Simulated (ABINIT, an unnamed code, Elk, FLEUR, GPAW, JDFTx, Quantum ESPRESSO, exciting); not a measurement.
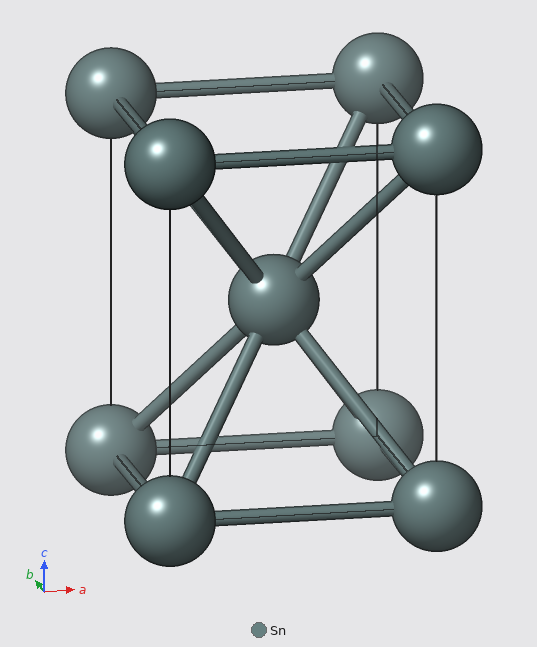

Sn, space group Immm (No. 71), a = 3.453 Å, b = 3.551 Å, c = 4.677 Å, α = 90.00°, β = 90.00°, γ = 90.00° (28.67 Å³/atom). This ball-and-stick model is shown slightly off an axis. The box is the conventional unit cell; atoms on or close to its faces, edges and corners are drawn wherever they repeat. The cell is a structure listed in the Materials Project. This isn't the form of Sn at room conditions, which is tetragonal (white tin).

The cell was scaled uniformly, at fixed shape and fractional positions, in eight programs or potential sets. Alike in all runs: functional PBE; k mesh 11 × 11 × 11 on the run's cell of 1 atom; occupations fermi-dirac, width 0.05 eV; no spin polarisation; no spin-orbit coupling.

Energies from JDFTx (PseudoDojo 0.5 standard):

```tsv
volume (Å³/atom)	E − E(lowest point) (meV/atom)
26.953	7.13
27.526	1.58
28.100	0.00
28.673	1.94
29.247	6.99
29.820	14.84
30.394	25.15
```

**Fit a third-order Birch-Murnaghan equation of state to these points.**

V0 = 28.06 Å³/atom, B0 = 48.4 GPa and B0′ = 4.8. V0 lies 2.1 % below the volume of the cell as given.

The same fit in all programs:

| program | V0 (Å³/atom) | B0 (GPa) | B0′ |
| --- | --- | --- | --- |
| JDFTx (PseudoDojo 0.5 standard) | 28.06 | 48.4 | 4.8 |
| GPAW (PAW data 1.2.1) | 27.93 | 48.6 | 4.7 |
| Elk (all-electron) | 28.03 | 48.4 | 4.8 |
| FLEUR (all-electron) | 28.05 | 48.3 | 4.7 |
| unnamed-code LAPW (all-electron) | ? | ? | ? |
| exciting (all-electron) | 28.01 | 50.1 | 6.1 |
| Quantum ESPRESSO (SSSP 1.3 efficiency) | 28.07 | 48.4 | 4.7 |
| ABINIT (JTH PAW PBE v2.0) | 28.08 | 47.7 | 4.9 |

**Estimate the row of unnamed-code LAPW (all-electron).**

V0 = 28.04 Å³/atom, B0 = 48.3 GPa and B0′ = 4.7. The other rows span 27.93 to 28.08 Å³/atom and 47.7 to 50.1 GPa.

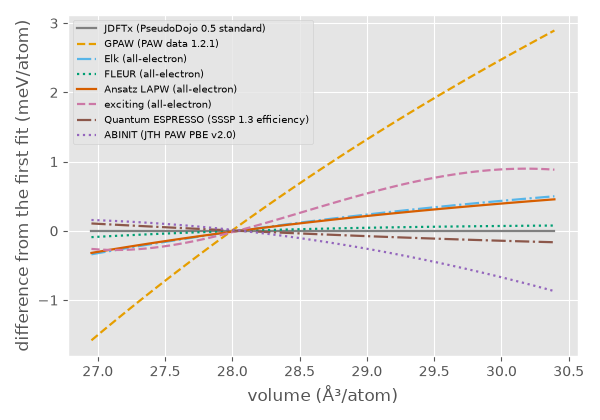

Each fitted curve, counted from its own minimum, less that of JDFTx (PseudoDojo 0.5 standard). With one functional throughout, the spread comes from potentials, basis sets and numerical settings; B0′ is uncertain by a few tenths over so narrow a range. That of exciting (all-electron) lies further off, for reasons not traced.

Caveat: the cell was scaled at fixed shape and fractional positions, which overstates the stiffness of a crystal with free parameters, most of all of layers and chains.

Wall-clock times, where recorded: PBE equation of state in the unnamed code, 2.2 min on one thread. The times give a sense of scale. The hosts were shared, so the times are rough. The unnamed code was a development build. The version of Quantum ESPRESSO was 7.5.
